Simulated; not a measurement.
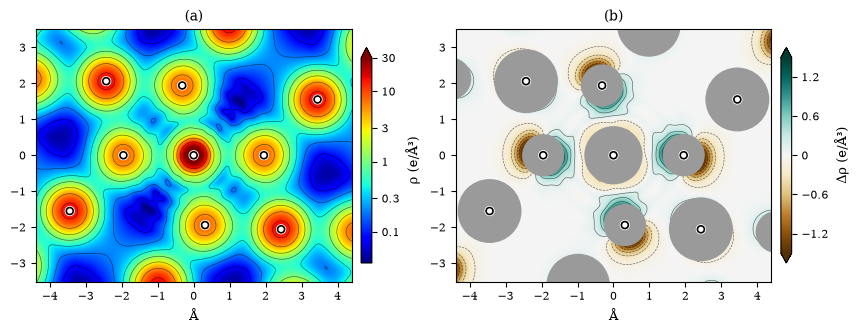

A point defect in SnO2, in a 48-site supercell (relaxed): (a) valence pseudo-density and (b) its difference from the perfect crystal, on a plane through the defect site (centre) and two of its neighbours; periodic copies of the defect may show near the edges. Circles mark nuclei; grey discs cover the cores in (b).

Host space group Pnnm; k mesh 2×2×1, Gaussian smearing of 0.05 eV; spin-polarised. The host cell comes from a database of computed structures, not from a measurement. Periodic copies of the defect are only 7.6 Å apart, so its states may overlap. The defect started at one place with small seeded moments; other sites and spin states weren't tried.

Theory: DFT PBE, scalar-relativistic, plane waves, PAW.

Q: Which defect is it: Ge on a tin site, interstitial H or interstitial Li?

A: Ge on a tin site: the site holds an atom whose density differs from that of its host twins. Counted by group, the number of valence electrons is unchanged (the map also holds the semicore shells that the PAW files keep).

Time and hardware: 3 timed runs behind this (inputs of 48 atoms) needed 11 s to 2.7 min of wall time each, on 4 threads of Arm Neoverse V1. Launch command: `dft run input.yaml --threads 4 --pin off --max-ram 10240MiB --backend cpu --events-out ev --progress --plain --runs-dir out`. The machines were shared with other jobs. The program was a development build.
